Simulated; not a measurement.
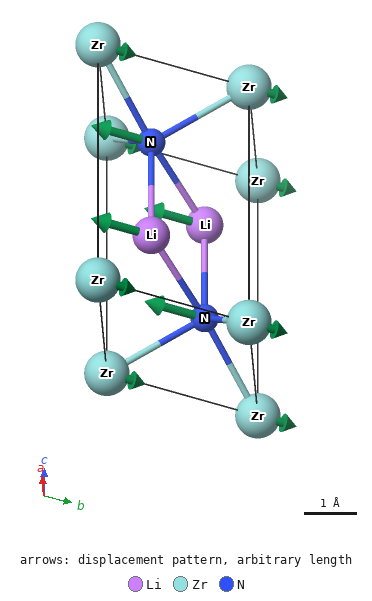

The lowest optical mode of solid Li₂ZrN₂, space group P-3m1 (No. 164), at the zone centre. The green arrows are the displacements of the atoms (eigenvector over the root of the mass), of arbitrary overall length and sign. The picture is a ball-and-stick view of the cell of the calculation, seen from a free direction.

All numbers below come from an electronic-structure code, DFT PBE, scalar-relativistic, plane waves, PAW. Settings: plane-wave cutoff 420 eV; k-point mesh 12 × 12 × 6; occupations fixed; no spin polarisation.

Frequencies are those without the non-analytic (LO–TO) term.

Q: Is this crystal at a minimum with respect to the drawn distortion?

A: Yes: this softest mode has a real frequency, and so have all others here. That speaks for this wave vector alone: the rest of the zone isn't judged here. This is the E_u mode (doubly degenerate; one member of the set is drawn) at 192 cm⁻¹, the lowest optical level, infrared-active by symmetry. The N and Li sublattices move against the Zr sublattice, along b; the kinetic energy is shared as N 48 %, Zr 31 %, Li 21 %. Its infrared intensity is 66 (D/Å)²/amu for the set.

Time and hardware: the PBE phonon run behind this took 25 min of wall time on one thread of Intel Xeon at 2.5 GHz (Skylake/Cascade Lake), with a peak memory of 1.4 GiB. The command was `dft run input.yaml --threads 1 --pin off --max-ram 2560MiB --backend cpu --events-out ev --progress --plain --runs-dir out`. The host was shared, so the time is rough. The program was a development build.
